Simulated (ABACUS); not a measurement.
Run report: Si, band-structure run

Si (2 atoms in the cell), computed with Kohn-Sham DFT of a periodic cell, TPSS, SG15 ONCV 1.2 PBE, no spin polarisation (ABACUS 3.10.1).

The structure derives from a Materials Project entry. It belongs to a series of runs on one base structure; here: bands on the converged density.

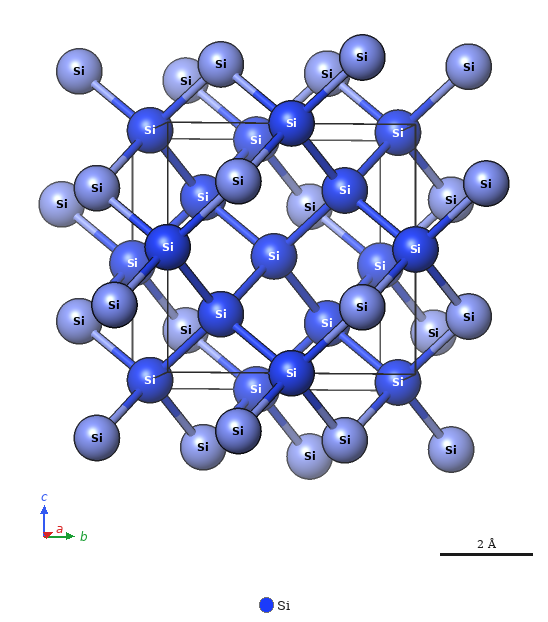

Figure 1. The input geometry (ball-and-stick view of the cell 4 times as large as that of the calculation, set on its symmetry axes, seen at an oblique angle; neighbours outside the cell are drawn fainter).

### Results in brief

- outcome: converged
- space group (tolerance 0.01 Å): Fd-3m (227)
- electrons treated: 8
- Fermi energy of the self-consistent step: 6.499 eV
- gap on the band path: 0.72 eV
- hardware: 4 threads of Intel Xeon @ 2.90GHz (Ice Lake), 16 GiB of memory available, shared host
- wall time: 27 s (CPU time 1.8 min)
- peak memory: 0.36 GiB

### The input
```
INPUT_PARAMETERS
suffix              Si
calculation         nscf
basis_type          pw
pseudo_dir          ./
symmetry            -1
dft_functional      MGGA_X_TPSS+MGGA_C_TPSS
ecutwfc             69.0
pseudo_rcut         10
nspin               1
nbands              14
ks_solver           dav
smearing_method     fd
smearing_sigma      0.00367493
scf_thr             1e-08
scf_nmax            100
mixing_type         broyden
mixing_beta         0.7
mixing_tau          1
init_chg            file
pw_diag_thr         1e-07
out_band            1
kpar                4
```

### File STRU
```
ATOMIC_SPECIES
Si 28.0850 Si_ONCV_PBE-1.2.upf

LATTICE_CONSTANT
7.2740828278

LATTICE_VECTORS
0.0000000000 0.7071067812 0.7071067812
0.7071067812 0.0000000000 0.7071067812
0.7071067812 0.7071067812 0.0000000000

ATOMIC_POSITIONS
Cartesian

Si
0.0
2
0.7071067812 0.7071067812 0.7071067812 1 1 1
1.0606601718 1.0606601718 1.0606601718 1 1 1
```

### File KPT
```
K_POINTS
12
Line
0.00000000 0.00000000 0.00000000 10 // G
0.50000000 0.00000000 0.50000000 10 // X
0.50000000 0.25000000 0.75000000 10 // W
0.37500000 0.37500000 0.75000000 10 // K
0.00000000 0.00000000 0.00000000 10 // G
0.50000000 0.50000000 0.50000000 10 // L
0.62500000 0.25000000 0.62500000 10 // U
0.50000000 0.25000000 0.75000000 10 // W
0.50000000 0.50000000 0.50000000 10 // L
0.37500000 0.37500000 0.75000000 1 // K
0.62500000 0.25000000 0.62500000 10 // U
0.50000000 0.00000000 0.50000000 1 // X
```

Run as:
```bash
OMP_NUM_THREADS=1 mpirun -np 4 abacus > log
```

### The program's output
```
ABACUS v3.10.1

               Atomic-orbital Based Ab-initio Computation at UStc

 ------------------------------------------------------------------------------------

 READING GENERAL INFORMATION
                           global_out_dir = OUT.Si/
                           global_in_card = INPUT
                               pseudo_dir = ./
                              orbital_dir =
                                    DSIZE = 4
                                    GSIZE = 1

 READING UNITCELL INFORMATION
                                    ntype = 1
                  lattice constant (Bohr) = 7.27408
              lattice constant (Angstrom) = 3.84928

 READING ATOM TYPE 1
                               atom label = Si
                      L=0, number of zeta = 1
                      L=1, number of zeta = 1
                      L=2, number of zeta = 1
             number of atom for this type = 2

                        TOTAL ATOM NUMBER = 2
CARTESIAN COORDINATES ( UNIT =       7.274082827800 Bohr ).
    atom                   x                   y                   z     mag                  vx                  vy                  vz
tauc_Si1            0.7071067812        0.7071067812        0.7071067812  0.0000        0.0000000000        0.0000000000        0.0000000000
tauc_Si2            1.0606601718        1.0606601718        1.0606601718  0.0000        0.0000000000        0.0000000000        0.0000000000

                          Volume (Bohr^3) = 272.157
                             Volume (A^3) = 40.3295

 Lattice vectors: (Cartesian coordinate: in unit of a_0)
                   +0           +0.707107           +0.707107
            +0.707107                  +0           +0.707107
            +0.707107           +0.707107                  +0
 Reciprocal vectors: (Cartesian coordinate: in unit of 2 pi/a_0)
            -0.707107           +0.707107           +0.707107
            +0.707107           -0.707107           +0.707107
            +0.707107           +0.707107           -0.707107
 The esolver type has been set to : ksdft_pw

                PAO radial cut off (Bohr) = 10

 Read in pseudopotential file is Si_ONCV_PBE-1.2.upf
                     pseudopotential type = NC
          exchange-correlation functional = PBE
                 nonlocal core correction = 0
                        valence electrons = 4
                                     lmax = 1
                           number of zeta = 0
                     number of projectors = 4
                           L of projector = 0
                           L of projector = 0
                           L of projector = 1
                           L of projector = 1
 XC functional updated to : MGGA_X_TPSS+MGGA_C_TPSS
          exchange-correlation functional = MGGA_X_TPSS+MGGA_C_TPSS
     initial pseudo atomic orbital number = 0

 SETUP THE ELECTRONS NUMBER
            electron number of element Si = 4
      total electron number of element Si = 8
            AUTOSET number of electrons:  = 8
                           occupied bands = 4
                                   NBANDS = 14
                                   NLOCAL = 18

 SETUP THE PLANE WAVE BASIS
 energy cutoff for charge/potential (unit:Ry) = 276
            fft grid for charge/potential = [ 40, 40, 40 ]
                        fft grid division = [ 1, 1, 1 ]
        big fft grid for charge/potential = [ 40, 40, 40 ]
                                     nbxx = 64000
                                     nrxx = 64000

 SETUP PLANE WAVES FOR CHARGE/POTENTIAL
                    number of plane waves = 20995
                         number of sticks = 1015

 PARALLEL PW FOR CHARGE/POTENTIAL
     PROC   COLUMNS(POT)             PW
        1           1015          20995
 --------------- sum -------------------
        1           1015          20995
                            number of |g| = 249
                                  max |g| = 369.5
                                  min |g| = 0

----------- Double Check Mixing Parameters Begin ------------
mixing_type: broyden
mixing_beta: 0.7
mixing_gg0: 1
mixing_gg0_min: 0.1
mixing_ndim: 8
----------- Double Check Mixing Parameters End ------------

 SETUP K-POINTS
                                    nspin = 1
                                   nkstot = 102
K-POINTS DIRECT COORDINATES
 KPOINTS    DIRECT_X    DIRECT_Y    DIRECT_Z  WEIGHT
       1  0.00000000  0.00000000  0.00000000  1.0000
       2  0.05000000  0.00000000  0.05000000  1.0000
       3  0.10000000  0.00000000  0.10000000  1.0000
       4  0.15000000  0.00000000  0.15000000  1.0000
       5  0.20000000  0.00000000  0.20000000  1.0000
       6  0.25000000  0.00000000  0.25000000  1.0000
       7  0.30000000  0.00000000  0.30000000  1.0000
       8  0.35000000  0.00000000  0.35000000  1.0000
       9  0.40000000  0.00000000  0.40000000  1.0000
      10  0.45000000  0.00000000  0.45000000  1.0000
      11  0.50000000  0.00000000  0.50000000  1.0000
      12  0.50000000  0.02500000  0.52500000  1.0000
      13  0.50000000  0.05000000  0.55000000  1.0000
      14  0.50000000  0.07500000  0.57500000  1.0000
      15  0.50000000  0.10000000  0.60000000  1.0000
      16  0.50000000  0.12500000  0.62500000  1.0000
      17  0.50000000  0.15000000  0.65000000  1.0000
      18  0.50000000  0.17500000  0.67500000  1.0000
      19  0.50000000  0.20000000  0.70000000  1.0000
      20  0.50000000  0.22500000  0.72500000  1.0000
      21  0.50000000  0.25000000  0.75000000  1.0000
      22  0.48750000  0.26250000  0.75000000  1.0000
      23  0.47500000  0.27500000  0.75000000  1.0000
      24  0.46250000  0.28750000  0.75000000  1.0000
      25  0.45000000  0.30000000  0.75000000  1.0000
      26  0.43750000  0.31250000  0.75000000  1.0000
      27  0.42500000  0.32500000  0.75000000  1.0000
      28  0.41250000  0.33750000  0.75000000  1.0000
      29  0.40000000  0.35000000  0.75000000  1.0000
      30  0.38750000  0.36250000  0.75000000  1.0000
[... 72 further k points ...]

           k-point number in this process = 26
       minimum distributed K point number = 25

[... K-POINTS CARTESIAN COORDINATES: 26 rows ...]

[... K-POINTS DIRECT COORDINATES: 26 rows ...]

 SETUP PLANE WAVES FOR WAVE FUNCTIONS
     energy cutoff for wavefunc (unit:Ry) = 69
              fft grid for wave functions = [ 40, 40, 40 ]
                    number of plane waves = 3383
                         number of sticks = 301

 PARALLEL PW FOR WAVE FUNCTIONS
     PROC   COLUMNS(POT)             PW
        1            301           3383
 --------------- sum -------------------
        1            301           3383

 SETUP NONLOCAL PSEUDOPOTENTIALS IN PLANE WAVE BASIS
 Si non-local projectors:
 projector 1 L=0
 projector 2 L=0
 projector 3 L=1
 projector 4 L=1
      TOTAL NUMBER OF NONLOCAL PROJECTORS = 16

 Init Non-Local PseudoPotential table :
 Init Non-Local-Pseudopotential done.

                                     npwx = 2685

 -------------------------------------------
 NONSELF-CONSISTENT
 -------------------------------------------
                                 init_chg = file
 try to read charge from file
 Read in the charge density: OUT.Si//Si-CHARGE-DENSITY.restart
 try to read kinetic energy density from file
 Read in the kinetic energy density: OUT.Si//Si-TAU-DENSITY.restart

 PW ALGORITHM --------------- ION=   1  ELEC=   1--------------------------------
 k(1/102) Iter steps (avg)=11 threshold=1e-07
 k(2/102) Iter steps (avg)=11 threshold=1e-07
 k(3/102) Iter steps (avg)=11 threshold=1e-07
 k(4/102) Iter steps (avg)=12 threshold=1e-07
 k(5/102) Iter steps (avg)=12 threshold=1e-07
 k(6/102) Iter steps (avg)=14 threshold=1e-07
 k(7/102) Iter steps (avg)=17 threshold=1e-07
 k(8/102) Iter steps (avg)=19 threshold=1e-07
 k(9/102) Iter steps (avg)=17 threshold=1e-07
 k(10/102) Iter steps (avg)=14 threshold=1e-07
 k(11/102) Iter steps (avg)=14 threshold=1e-07
 k(12/102) Iter steps (avg)=14 threshold=1e-07
 k(13/102) Iter steps (avg)=15 threshold=1e-07
 k(14/102) Iter steps (avg)=16 threshold=1e-07
 k(15/102) Iter steps (avg)=17 threshold=1e-07
 k(16/102) Iter steps (avg)=20 threshold=1e-07
 k(17/102) Iter steps (avg)=21 threshold=1e-07
 k(18/102) Iter steps (avg)=22 threshold=1e-07
 k(19/102) Iter steps (avg)=19 threshold=1e-07
 k(20/102) Iter steps (avg)=17 threshold=1e-07
 k(21/102) Iter steps (avg)=17 threshold=1e-07
 k(22/102) Iter steps (avg)=17 threshold=1e-07
 k(23/102) Iter steps (avg)=19 threshold=1e-07
 k(24/102) Iter steps (avg)=19 threshold=1e-07
 k(25/102) Iter steps (avg)=18 threshold=1e-07
 k(26/102) Iter steps (avg)=20 threshold=1e-07
[... levels at 26 k points of this process ...]

 Density error is 0.00000000000
                          Error Threshold = 1.00000000000e-07
----------------------------------------------------------
     Energy           Rydberg                 eV
----------------------------------------------------------
 E_KohnSham     -15.7593679284       -214.4172007053
 E_KS(sigma->0) -15.7593657977       -214.4171717157
 E_Harris       -15.7593679284       -214.4172007053
 E_band         0.6211188886         8.4507560210
 E_one_elec     4.6645789593         63.4648526176
 E_Hartree      1.1306577636         15.3833880725
 E_xc           -4.7979413701        -65.2793413038
 E_Ewald        -16.7566590198       -227.9860421125
 E_entropy(-TS) -0.0000042614        -0.0000579791
 E_descf        0.0000000000         0.0000000000
 E_exx          0.0000000000         0.0000000000
 E_Fermi        0.4809223310         6.5432839968
----------------------------------------------------------

 charge density convergence is achieved
 final etot is -214.41720071 eV
 EFERMI = 6.5432839968 eV

 STATE ENERGY(eV) AND OCCUPATIONS    NSPIN == 1
 1/26 kpoint (Cartesian) = 0.0000 0.0000 0.0000 (2685 pws)
       1       -5.93322      0.0196078
       2        6.15705      0.0195992
       3        6.15705      0.0195992
       4        6.15705      0.0195992
       5        8.99723    9.49974e-24
       6        8.99723    9.49974e-24
       7        8.99723    9.49973e-24
       8        9.83074    5.46993e-31
       9        14.0626    9.55208e-68
      10        14.2241    3.77978e-69
      11        14.2241    3.77978e-69
      12        17.7187        0.00000
      13        17.7187        0.00000
      14        17.7187        0.00000

 2/26 kpoint (Cartesian) = 0.0000 0.070711 0.0000 (2673 pws)
       1       -5.88869      0.0196078
       2        5.88772      0.0196078
       3        5.99277      0.0196075
       4        5.99277      0.0196075
       5        8.87985    9.93646e-23
       6        9.21623    1.18999e-25
       7        9.21623    1.18999e-25
       8        10.0913    2.98505e-33
       9        13.8774    3.87951e-66
      10        14.2671    1.60060e-69
      11        14.2736    1.40580e-69
      12        17.7965        0.00000
      13        17.7965        0.00000
      14        17.9264        0.00000

 3/26 kpoint (Cartesian) = 0.0000 0.14142 0.0000 (2681 pws)
       1       -5.75533      0.0196078
       2        5.24154      0.0196078
       3        5.60809      0.0196078
       4        5.60809      0.0196078
       5        8.57969    4.02157e-20
       6        9.76394    2.08066e-30
       7        9.76394    2.08066e-30
       8        10.6363    5.50463e-38
       9        13.1907    3.57713e-60
      10        14.4219    7.23910e-71
      11        14.8267    2.20390e-74
      12        18.0290        0.00000
      13        18.0290        0.00000
      14        18.3469        0.00000

 4/26 kpoint (Cartesian) = 0.0000 0.21213 0.0000 (2649 pws)
       1       -5.53388      0.0196078
       2        4.43044      0.0196078
       3        5.15382      0.0196078
       4        5.15382      0.0196078
       5        8.19541    8.75506e-17
       6        10.4867    1.09715e-36
       7        10.4867    1.09715e-36
       8        10.8387    9.60997e-40
       9        12.9210    7.87170e-58
      10        14.6689    5.17455e-73
      11        15.6371    2.01799e-81
      12        18.4117        0.00000
      13        18.4117        0.00000
      14        18.8210        0.00000

 5/26 kpoint (Cartesian) = 0.0000 0.28284 0.0000 (2645 pws)
       1       -5.22561      0.0196078
       2        3.55358      0.0196078
       3        4.70844      0.0196078
       4        4.70844      0.0196078
       5        7.80456    2.17310e-13
       6        10.2766    7.33712e-35
       7        11.3023    9.03220e-44
       8        11.3023    9.03220e-44
       9        13.5423    3.15735e-63
      10        15.0145    5.15862e-76
      11        16.6076        0.00000
      12        18.9291        0.00000
      13        18.9291        0.00000
      14        19.3613        0.00000

 6/26 kpoint (Cartesian) = 0.0000 0.35355 0.0000 (2650 pws)
       1       -4.83238      0.0196078
       2        2.65048      0.0196078
       3        4.30685      0.0196078
       4        4.30685      0.0196078
       5        7.45418    2.40151e-10
       6        9.49062    4.92253e-28
       7        12.1727    2.48910e-51
       8        12.1727    2.48910e-51
       9        14.5286    8.57101e-72
      10        15.4582    7.22119e-80
      11        17.6646        0.00000
      12        19.5282        0.00000
      13        19.5282        0.00000
      14        20.0061        0.00000

[... levels at 20 further k points ...]

 --------------------------------------------
 !FINAL_ETOT_IS -214.4172007052778 eV
 --------------------------------------------

 Output bands in file: OUT.Si/BANDS_1.dat
```

### Standard output
```
ABACUS v3.10.1
128

               Atomic-orbital Based Ab-initio Computation at UStc

 dft_functional readin is: MGGA_X_TPSS+MGGA_C_TPSS
 dft_functional in pseudopot file is: PBE
 Please make sure this is what you need
 UNIFORM GRID DIM        : 40 * 40 * 40
 UNIFORM GRID DIM(BIG)   : 40 * 40 * 40
func,idMGGA_X_TPSS 202
func,idMGGA_C_TPSS 231
 ---------------------------------------------------------
 ---------------------------------------------------------
 SPIN    KPOINTS         PROCESSORS  THREADS
 1       102             4           4
 ---------------------------------------------------------
 Use plane wave basis
 ---------------------------------------------------------
 ELEMENT NATOM       XC
 Si      2
 ---------------------------------------------------------
 Initial plane wave basis and FFT box
 ---------------------------------------------------------
 -------------------------------------------
 NONSELF-CONSISTENT :
 -------------------------------------------
 START CHARGE      : file
 ITER       ETOT/eV          EDIFF/eV         DRHO         DKIN     TIME/s
 DA1     -2.14417201e+02   0.00000000e+00   0.0000e+00   0.0000e+00  26.10
```
